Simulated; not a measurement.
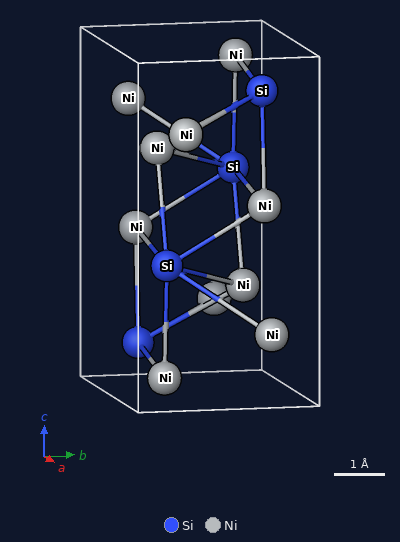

**Figure 1.** The structure as given in the input (ball-and-stick view of the cell of the calculation, seen slightly off an axis). An atom can appear more than once, as a periodic image.

**Geometry relaxation, with input and output: Ni₂Si (part 1 of 2)**

The run: geometry relaxation of Ni₂Si (Pnma, 12 atoms in the cell). Method and program: DFT PBEsol, scalar-relativistic, plane waves, PAW.

The structure derives from an entry of the Crystallography Open Database. The run did not end well. It belongs to a series of runs on one base structure; here: volume × 1.06, shape and atoms relaxed.

### Log
```
Engine: dft, x86_64-unknown-linux-gnu
Pseudopotentials: kind: paw
Pseudopotential: Si, paw, valence charge 4, recommended cutoff 420 eV (normal), Si.paw
Pseudopotential: Ni, paw, valence charge 18, recommended cutoff 420 eV (normal), Ni.paw
Functional definition: PBEsol
  exchange = pbesol_x
  correlation = pbesol_c
Crystal: 12 atoms, lattice volume = 135.039 Å³
Basis set: ecut = 420 eV, 2663 PW (Γ), exchange–correlation on 72×54×96 points (8 copies of the dense FFT grid, shifted against one another)
Bands: 96, of which v1, the nominal top of the filled ones, is band 80 counted from 1 (79 counted from 0)
Symmetry: 8 space group operations
Space group: Pnma (ITA 62), of the structure as read, at distance tolerance 5.1e-5 Å
k-points: 120 of 480
Non-local potential: Si, projectors of the file, l = 0: 2, l = 1: 2, l = 2: 2
Non-local potential: Ni, projectors of the file, l = 0: 3, l = 1: 2, l = 2: 3, l = 3: 1
PAW form: soft (Blöchl's): semilocal exchange-correlation on the pseudo side does not see the compensation charge
PAW frozen core: Si, regenerated for the run's functional, and the local potential with it (the file was generated under x = pbe(κ = 0.804, μ = 0.2195149727645171), c = pbe(β = 0.06672455060314922))
PAW frozen core: Ni, regenerated for the run's functional, and the local potential with it (the file was generated under x = pbe(κ = 0.804, μ = 0.2195149727645171), c = pbe(β = 0.06672455060314922))
PAW one-centre angular grid: Si, 110 points (default); XC on 64 Gauss nodes
PAW one-centre angular grid: Ni, 590 points (default); XC on 64 Gauss nodes
Initial density: superposition of atomic densities (neutral atoms: chi_scale 0, normalization atom), corrected by the library's trained network
Initial wavefunctions: pseudopotential atomic-orbital guess
Functional: x = pbesol(κ = 0.804, μ = 0.12345679012345678), c = pbesol(β = 0.046)
SCF iter   1: F=—  HF=-48933.044238 eV  |F-HF|=—  |Δ(HF+E_count)|=         —  Δρ=2.05e-2  dr2=3.14e-1  ethr=1.77e-3  ⟨swp⟩=5.1  Hψ=40602  notcnv=0  defer=66
preconditioner: auto → Kerker (q_TF=auto, 2.807 Å⁻¹)  [metal: Δε(μ)=0.012 eV  Ē_g=7.006 eV  σ=0.100 eV  W_gap=0.07  n_scr=52 (ndim 8)  ℏωp=31.3 eV  f_vac=0.000  D(μ)=6.38/eV (n_scr^D=56)]
SCF iter   2: F=—  HF=-48932.996273 eV  |F-HF|=—  |Δ(HF+E_count)|=   4.80e-2  Δρ=5.04e-3  dr2=2.26e-2  ethr=1.96e-4  ⟨swp⟩=2.9  Hψ=23062  notcnv=0  defer=1046
SCF iter   3: F=—  HF=-48932.993300 eV  |F-HF|=—  |Δ(HF+E_count)|=   2.97e-3  Δρ=1.56e-3  dr2=2.91e-3  ethr=1.41e-5  ⟨swp⟩=1.1  Hψ=10687  notcnv=0  defer=1046
SCF iter   4: F=—  HF=-48932.992692 eV  |F-HF|=—  |Δ(HF+E_count)|=   6.07e-4  Δρ=3.46e-4  dr2=1.63e-4  ethr=1.82e-6  ⟨swp⟩=2.1  Hψ=15435  notcnv=0  defer=1046
SCF iter   5: F=—  HF=-48932.992684 eV  |F-HF|=—  |Δ(HF+E_count)|=   8.30e-6  Δρ=1.46e-4  dr2=2.16e-5  ethr=1.02e-7  ⟨swp⟩=2.1  Hψ=16476  notcnv=0  defer=1046
SCF iter   6: F=—  HF=-48932.992574 eV  |F-HF|=—  |Δ(HF+E_count)|=   1.10e-4  Δρ=6.07e-5  dr2=4.42e-6  ethr=1.35e-8  ⟨swp⟩=2.0  Hψ=16382  notcnv=0  defer=1046
SCF iter   7: F=—  HF=-48932.992574 eV  |F-HF|=—  |Δ(HF+E_count)|=   1.73e-7  Δρ=9.76e-6  dr2=7.40e-8  ethr=6.25e-11  ⟨swp⟩=12.6  Hψ=93451  notcnv=0
SCF iter   8: F=-48932.992574 eV  HF=-48932.992574 eV  |F-HF|=2.66e-9  |Δ(HF+E_count)|=   4.02e-8  Δρ=2.21e-6  dr2=4.90e-9  ethr=4.63e-11  ⟨swp⟩=8.0  Hψ=70628  notcnv=0
SCF 1 converged in 8 iterations: F = -48932.992574 eV  dr2 = 4.90e-9
  greatest PAW one-centre occupation: 1.001 electrons in one spin orbital (limit 2), on the Ni atom at site 7 (counted from 0), in its partial waves of l = 1
relax step   1: F+E_penalty+E_count = -48932.99257410 eV  Δ(F+E_penalty+E_count) = +0.000e0 eV  max|allowed force component| = 5.668e-2 eV/Å  Δτ_max = 0.0000 Å  P = -11.220 GPa  Ω = 135.039 Å³  fix = [volume]  reactions: volume -11.220 GPa  (8 SCF iters, dr2 threshold 1.00e-7 eV, accepted)
Initial density: handed on by an earlier stage of this run
Initial wavefunctions: those handed on with the density
iter 1 solved again at ethr=2.01e-7 eV; its pass at ethr=3.10e-3 eV (dr2=3.22e-4 eV) is discarded
SCF iter   1: F=—  HF=-48932.994517 eV  |F-HF|=—  |Δ(HF+E_count)|=         —  Δρ=4.83e-4  dr2=3.09e-4  ethr=2.01e-7  ⟨swp⟩=2.0  Hψ=44854  notcnv=0
preconditioner: auto → Kerker (q_TF=auto, 2.807 Å⁻¹)  [metal: Δε(μ)=0.008 eV  Ē_g=7.036 eV  σ=0.100 eV  W_gap=0.04  n_scr=52 (ndim 8)  ℏωp=31.3 eV  f_vac=0.000  D(μ)=6.37/eV (n_scr^D=52)]
SCF iter   2: F=—  HF=-48932.994475 eV  |F-HF|=—  |Δ(HF+E_count)|=   4.23e-5  Δρ=2.43e-4  dr2=9.93e-5  ethr=1.93e-7  ⟨swp⟩=1.0  Hψ=11520  notcnv=0
SCF iter   3: F=—  HF=-48932.994353 eV  |F-HF|=—  |Δ(HF+E_count)|=   1.21e-4  Δρ=7.26e-5  dr2=8.94e-6  ethr=6.21e-8  ⟨swp⟩=2.5  Hψ=17744  notcnv=0
SCF iter   4: F=—  HF=-48932.994352 eV  |F-HF|=—  |Δ(HF+E_count)|=   1.80e-6  Δρ=2.63e-5  dr2=6.39e-7  ethr=5.59e-9  ⟨swp⟩=2.2  Hψ=16537  notcnv=0
iter 5 did not close the SCF: its close was put off for the readings that it lacked (scf_convergence_deferred on its scf_iter line)
SCF iter   5: F=-48932.994351 eV  HF=-48932.994351 eV  |F-HF|=9.77e-8  |Δ(HF+E_count)|=   1.83e-7  Δρ=9.72e-6  dr2=9.63e-8  ethr=3.99e-10  ⟨swp⟩=2.1  Hψ=18565  notcnv=0
SCF iter   6: F=-48932.994351 eV  HF=-48932.994351 eV  |F-HF|=8.29e-9  |Δ(HF+E_count)|=   8.34e-9  Δρ=3.18e-6  dr2=9.84e-9  ethr=6.02e-11  ⟨swp⟩=5.9  Hψ=74090  notcnv=0
SCF 2 converged in 6 iterations: F = -48932.994351 eV  dr2 = 9.84e-9
relax step   2: F+E_penalty+E_count = -48932.99435139 eV  Δ(F+E_penalty+E_count) = -1.777e-3 eV  max|allowed force component| = 4.082e-2 eV/Å  Δτ_max = 0.0042 Å  P = -11.139 GPa  Ω = 135.039 Å³  energy of the carried Pulay correction = +3.862e-15 eV  fix = [volume]  reactions: volume -11.139 GPa  (6 SCF iters, dr2 threshold 2.16e-7 eV, accepted)
Basis set: ecut = 420 eV, 2667 PW (Γ), exchange–correlation on 72×54×96 points (8 copies of the dense FFT grid, shifted against one another)
iter 1 solved again at ethr=4.89e-6 eV; its pass at ethr=3.10e-3 eV (dr2=7.82e-3 eV) is discarded
SCF iter   1: F=—  HF=-48932.999402 eV  |F-HF|=—  |Δ(HF+E_count)|=         —  Δρ=2.47e-3  dr2=8.05e-3  ethr=4.89e-6  ⟨swp⟩=2.0  Hψ=55259  notcnv=0
preconditioner: auto → Kerker (q_TF=auto, 2.807 Å⁻¹)  [metal: Δε(μ)=0.009 eV  Ē_g=7.043 eV  σ=0.100 eV  W_gap=0.05  n_scr=52 (ndim 8)  ℏωp=31.3 eV  f_vac=0.000  D(μ)=6.15/eV (n_scr^D=52)]
SCF iter   2: F=—  HF=-48932.998462 eV  |F-HF|=—  |Δ(HF+E_count)|=   9.40e-4  Δρ=1.28e-3  dr2=2.72e-3  ethr=4.89e-6  ⟨swp⟩=1.0  Hψ=11520  notcnv=0
SCF iter   3: F=—  HF=-48932.997897 eV  |F-HF|=—  |Δ(HF+E_count)|=   5.64e-4  Δρ=3.03e-4  dr2=1.73e-4  ethr=1.70e-6  ⟨swp⟩=2.5  Hψ=17363  notcnv=0
SCF iter   4: F=—  HF=-48932.997871 eV  |F-HF|=—  |Δ(HF+E_count)|=   2.61e-5  Δρ=1.17e-4  dr2=1.04e-5  ethr=1.08e-7  ⟨swp⟩=2.1  Hψ=17766  notcnv=0
SCF iter   5: F=—  HF=-48932.997780 eV  |F-HF|=—  |Δ(HF+E_count)|=   9.10e-5  Δρ=3.85e-5  dr2=1.15e-6  ethr=6.48e-9  ⟨swp⟩=2.0  Hψ=17822  notcnv=0
SCF iter   6: F=—  HF=-48932.997780 eV  |F-HF|=—  |Δ(HF+E_count)|=   1.85e-7  Δρ=1.48e-5  dr2=2.47e-7  ethr=9.39e-11  ⟨swp⟩=10.2  Hψ=90373  notcnv=0
SCF iter   7: F=-48932.997780 eV  HF=-48932.997780 eV  |F-HF|=1.34e-8  |Δ(HF+E_count)|=   2.70e-8  Δρ=3.82e-6  dr2=1.74e-8  ethr=9.39e-11  ⟨swp⟩=7.3  Hψ=70219  notcnv=0
SCF 3 converged in 7 iterations: F = -48932.997780 eV  dr2 = 1.74e-8
relax step   3: F+E_penalty+E_count = -48932.99778004 eV  Δ(F+E_penalty+E_count) = -3.429e-3 eV  max|allowed force component| = 2.425e-2 eV/Å  Δτ_max = 0.0233 Å  P = -10.722 GPa  Ω = 135.039 Å³  fix = [volume]  reactions: volume -10.722 GPa  (7 SCF iters, dr2 threshold 1.50e-7 eV, accepted)
Basis set: ecut = 420 eV, 2659 PW (Γ), exchange–correlation on 72×54×96 points (8 copies of the dense FFT grid, shifted against one another)
iter 1 solved again at ethr=1.98e-7 eV; its pass at ethr=3.10e-3 eV (dr2=3.18e-4 eV) is discarded
SCF iter   1: F=—  HF=-48932.998281 eV  |F-HF|=—  |Δ(HF+E_count)|=         —  Δρ=5.58e-4  dr2=3.09e-4  ethr=1.98e-7  ⟨swp⟩=2.4  Hψ=46259  notcnv=0
preconditioner: auto → Kerker (q_TF=auto, 2.807 Å⁻¹)  [metal: Δε(μ)=0.008 eV  Ē_g=7.047 eV  σ=0.100 eV  W_gap=0.05  n_scr=52 (ndim 8)  ℏωp=31.3 eV  f_vac=0.000  D(μ)=6.09/eV (n_scr^D=52)]
SCF iter   2: F=—  HF=-48932.998227 eV  |F-HF|=—  |Δ(HF+E_count)|=   5.34e-5  Δρ=3.14e-4  dr2=1.23e-4  ethr=1.93e-7  ⟨swp⟩=1.0  Hψ=11520  notcnv=0
SCF iter   3: F=—  HF=-48932.998093 eV  |F-HF|=—  |Δ(HF+E_count)|=   1.34e-4  Δρ=4.64e-5  dr2=3.50e-6  ethr=7.70e-8  ⟨swp⟩=2.2  Hψ=17200  notcnv=0
SCF iter   4: F=—  HF=-48932.998092 eV  |F-HF|=—  |Δ(HF+E_count)|=   1.22e-6  Δρ=2.30e-5  dr2=5.78e-7  ethr=2.19e-9  ⟨swp⟩=2.0  Hψ=20879  notcnv=0
iter 5 did not close the SCF: its close was put off for the readings that it lacked (scf_convergence_deferred on its scf_iter line)
SCF iter   5: F=-48932.998092 eV  HF=-48932.998092 eV  |F-HF|=1.35e-8  |Δ(HF+E_count)|=   5.21e-8  Δρ=4.62e-6  dr2=2.34e-8  ethr=3.61e-10  ⟨swp⟩=1.2  Hψ=12021  notcnv=0
SCF iter   6: F=-48932.998092 eV  HF=-48932.998092 eV  |F-HF|=3.94e-9  |Δ(HF+E_count)|=   5.10e-9  Δρ=1.71e-6  dr2=4.10e-9  ethr=1.46e-11  ⟨swp⟩=5.9  Hψ=71353  notcnv=0
SCF 4 converged in 6 iterations: F = -48932.998092 eV  dr2 = 4.10e-9
relax step   4: F+E_penalty+E_count = -48932.99809182 eV  Δ(F+E_penalty+E_count) = -3.118e-4 eV  max|allowed force component| = 7.249e-3 eV/Å  Δτ_max = 0.0047 Å  P = -10.712 GPa  Ω = 135.039 Å³  energy of the carried Pulay correction = +2.789e-17 eV  fix = [volume]  reactions: volume -10.712 GPa  (6 SCF iters, dr2 threshold 1.64e-7 eV, accepted)
iter 1 solved again at ethr=6.10e-8 eV; its pass at ethr=3.10e-3 eV (dr2=9.76e-5 eV) is discarded
SCF iter   1: F=—  HF=-48932.998338 eV  |F-HF|=—  |Δ(HF+E_count)|=         —  Δρ=2.61e-4  dr2=9.10e-5  ethr=6.10e-8  ⟨swp⟩=2.3  Hψ=44447  notcnv=0
```

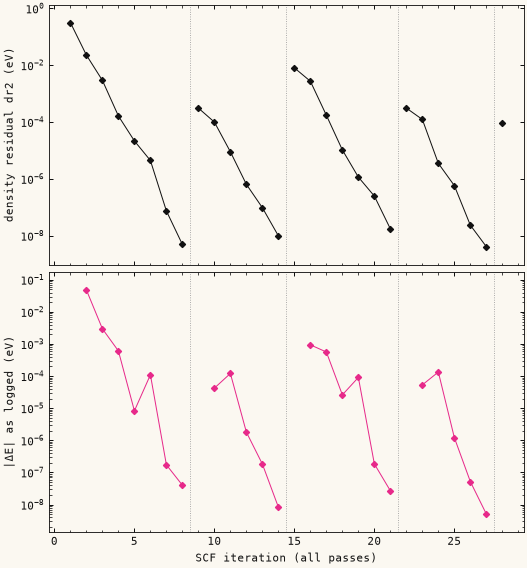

**Figure 2.** Convergence of the self-consistent field: density residual dr2 and size of the energy change against the SCF iteration. Dotted lines part the SCF passes that the log prints in full.

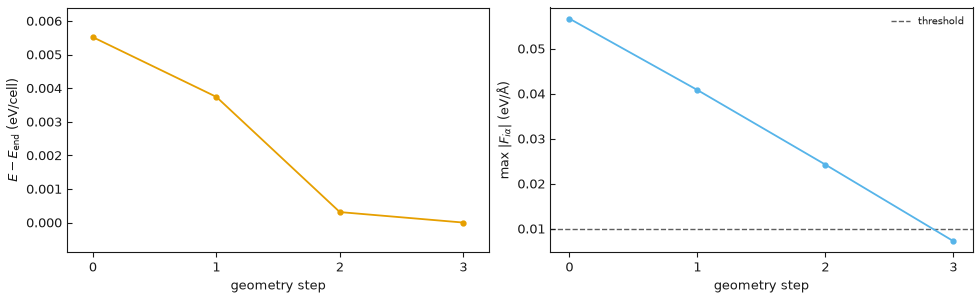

**Figure 3.** Progress of the relaxation, step by step (the first geometry is step 0 here and step 1 in the log).

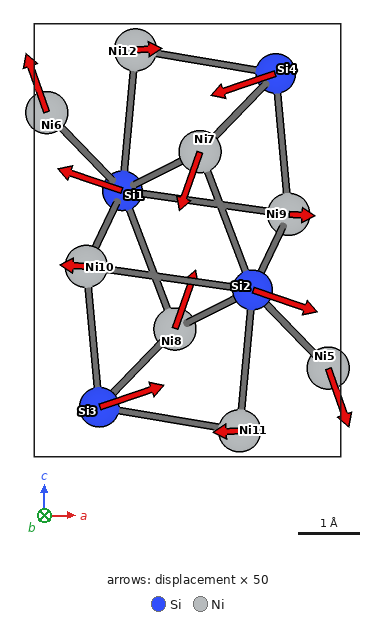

**Figure 4.** The starting structure with the displacements (without the part carried along by the change of the cell) as red arrows, magnified 50 times (ball-and-stick view of the cell of the calculation, along the b axis). The run was cut off at its time limit before it had confirmed the relaxation, so the last structure need not be the relaxed one. Over 3 geometry steps the energy falls by 5.5 meV per cell of the calculation. Largest force component: 0.057 eV/Å at the start, 0.0072 eV/Å at the end. The pressure goes from −11.22 to −10.71 GPa. The largest moves relative to the cell, 0.023 Å, are those of Si1, Si2, Si3 and Si4. By element the largest moves are Si 0.023 Å, Ni 0.021 Å. The drawn cell changes at constant volume: a 5.046 → 5.084 Å (+0.8 %), b 3.755 → 3.739 Å (−0.4 %), c 7.127 → 7.103 Å (−0.3 %). Among the contacts that change: Si1–Ni9 2.764 → 2.815 Å, Si1–Ni10 2.330 → 2.323 Å, Si1–Ni8 2.435 → 2.429 Å, Si1–Ni6 2.595 → 2.590 Å. The space group stays Pnma (No. 62). (Atoms are counted from 1 in the order of the input.)

```
preconditioner: auto → Kerker (q_TF=auto, 2.807 Å⁻¹)  [metal: Δε(μ)=0.009 eV  Ē_g=7.046 eV  σ=0.100 eV  W_gap=0.05  n_scr=52 (ndim 8)  ℏωp=31.3 eV  f_vac=0.000  D(μ)=6.10/eV (n_scr^D=52)]
Step cancelled. What follows is not a result of the run: it is the report of the last solve that finished, which converged after 6 SCF iterations.
Free energy (F): -48932.998092 eV
Harris-Foulkes:  -48932.998092 eV  (|F-HF|=3.94e-9)
Internal energy: -48932.967662 eV  (E = F + TS)
E sigma→0 (E₀):  -48932.982877 eV
Entropy (-TS):   -0.030429 eV (-2.536 meV/atom)
Fermi energy:    16.450961 eV
--- Per-component energies (eV) ---
  E_band       = -2394.443728
  E_kinetic    = 2452.318141
  E_local      = -32078.739372  (includes V_loc(G=0)·N_el)
  E_nonlocal   = 5206.086135
  E_hartree    = 13666.637849
  E_xc         = -903.846665
  E_vxc        = -1074.393377  (∫ρ·V_xc dr)
  E_paw        = -14773.622612  (= ΣΔE_a)
  E_vpaw       = -4232.990179  (= ΣTr[D̂ρ^β])
  E_aug_tail   = 0.003835  (compensation charges beyond the density's cutoff)
  E_ewald      = -22503.509526
  E_core_change = 1.704553  (= ΣΔE_core)
  E_smearing   = -0.030429  (= −TS)
  E_closure    = 0.000000  (closes the sum)
  Σ components = -48932.998092   (vs F -48932.998092, Δ=0.00e0)
--- Forces (eV/Å), atoms counted from 1 ---
  atom   1  Si    -0.00724906     0.00000000    -0.00064065
  atom   2  Si     0.00724906     0.00000000     0.00064065
  atom   3  Si     0.00724906    -0.00000000    -0.00064065
  atom   4  Si    -0.00724906     0.00000000     0.00064065
  atom   5  Ni     0.00084367     0.00000000    -0.00141905
  atom   6  Ni    -0.00084367    -0.00000000     0.00141905
  atom   7  Ni    -0.00084367    -0.00000000    -0.00141905
  atom   8  Ni     0.00084367     0.00000000     0.00141905
  atom   9  Ni    -0.00535818     0.00000000     0.00673292
  atom  10  Ni     0.00535818    -0.00000000    -0.00673292
  atom  11  Ni     0.00535818    -0.00000000     0.00673292
  atom  12  Ni    -0.00535818     0.00000000    -0.00673292
  max |Σ_I F_I| component: 1.73e-18 eV/Å
```
